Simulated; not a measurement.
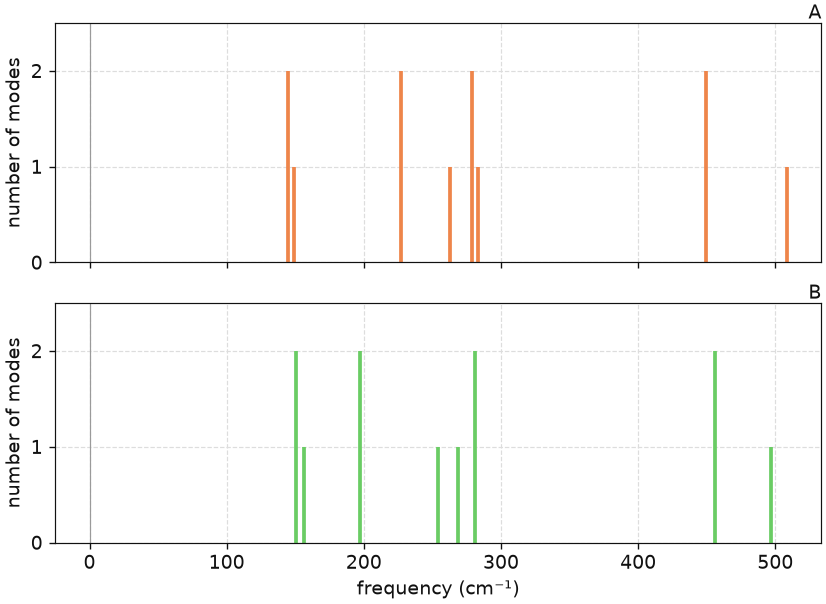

The figure compares two calculations of the zone-centre optical phonon frequencies (the three acoustic modes are left out). The first is for BaTiO₃, space group R3m (No. 160).

The given structure:
```yaml
crystal:
  lattice:
    - [2.87721, 1.66116, 2.36504]
    - [-2.87721, 1.66116, 2.36504]
    - [0.00000, -3.32232, 2.36504]
  atoms:
    - { symbol: Ba, position: [0.00448, 0.00448, 0.00448] }
    - { symbol: Ti, position: [0.51591, 0.51591, 0.51591] }
    - { symbol: O, position: [0.48938, 0.48938, 0.97955] }
    - { symbol: O, position: [0.48938, 0.97955, 0.48938] }
    - { symbol: O, position: [0.97955, 0.48938, 0.48938] }
```

How it was computed, with an electronic-structure code: harmonic phonon frequencies at the zone centre with atoms at rest in the given cell, without the long-range term of polar modes, the three translations left out, imaginary frequencies are negative; plane waves with PAW datasets, Γ-centred k mesh. Level: PBE+U, no spin polarisation. Hubbard U_eff: Ti d 4 eV.

- wave cutoff: 420 eV
- k mesh: 6×6×6
- occupations: fixed
- volume relative to the relaxed cell: 1.02
- phonon method: linear response

In the second, the cell is compressed by 2.0 % in volume, to 13.30 Å³/atom.

Which of A and B is the second calculation, and what did the change do?

B. The highest mode falls from 508.2 to 497.2 cm⁻¹ (−2.2 %) and the lowest optical mode rises from 145.0 to 150.5 cm⁻¹ (+3.8 %). The shift of the highest mode amounts to a Grüneisen parameter of −1.11.

Timing: of two timed runs behind this (PBE+U phonon), the shorter took 4.2 min of wall time and the longer 4.6 min, on 2 threads of Arm Neoverse V1. Launch command: `dft run input.yaml --threads 2 --pin off --max-ram 7168MiB --backend cpu --events-out ev --progress --plain --runs-dir out`. The hosts were shared, and the program was a development build.
